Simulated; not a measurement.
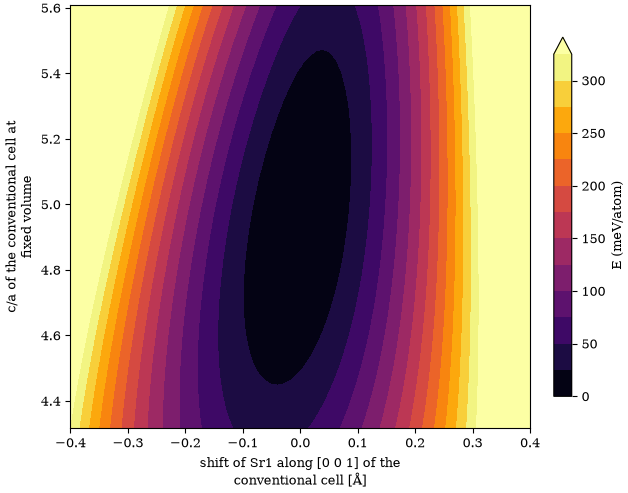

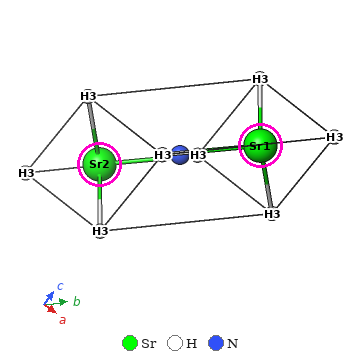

Energy landscape of Sr₂HN (R-3m, No. 166; 4 atoms in the cell). The energy is mapped over a free internal coordinate and the cell. First axis: shift of Sr1 along [0 0 1] of the conventional cell, Cartesian (0 0 1), its symmetry partners moved as symmetry demands (measured in the relaxed cell). Second axis: c/a of the conventional cell at fixed volume. Nothing is relaxed (all other coordinates fixed). Grid: 7 × 7 points. Points are written as (first, second). Energies are in meV/atom, from the lowest grid point. The band gap closes in part of the range. Theory: DFT LDA, scalar-relativistic, plane waves, PAW. Settings: cutoff 520 eV, k-mesh 9×9×9, gaussian smearing 0.05 eV, no spin polarisation.

In the figure: filled contours, one colour for all values above the top of the scale. Between grid points the surface is interpolated. The second picture is the structure at the lowest point

Summarise what can be read from the map.

The lowest grid point is at (0.000 Å, 4.963). It is the only kind of minimum in the scanned range. The highest grid point, (−0.400 Å, 5.608), lies 677 meV/atom above the lowest.

Grid values (meV/atom):

```csv
"second ↓, first →",−0.400,−0.267,−0.133,0.000,0.133,0.267,0.400
5.608,677,398,172,50,73,260,601
5.393,605,331,122,22,60,249,570
5.178,535,271,84,5,57,243,542
4.963,469,222,58,0,61,242,518
4.747,409,185,45,5,74,246,497
4.532,360,161,45,21,94,255,481
4.317,323,150,56,46,120,268,468
```

Each point was launched as `dft run input.yaml --threads 1 --pin off --max-ram 2048MiB --backend cpu --events-out ev --progress --plain --runs-dir out`. Time for the 49 points that were run: 5.6 min on 1 thread of Arm Neoverse V2, on a shared host.
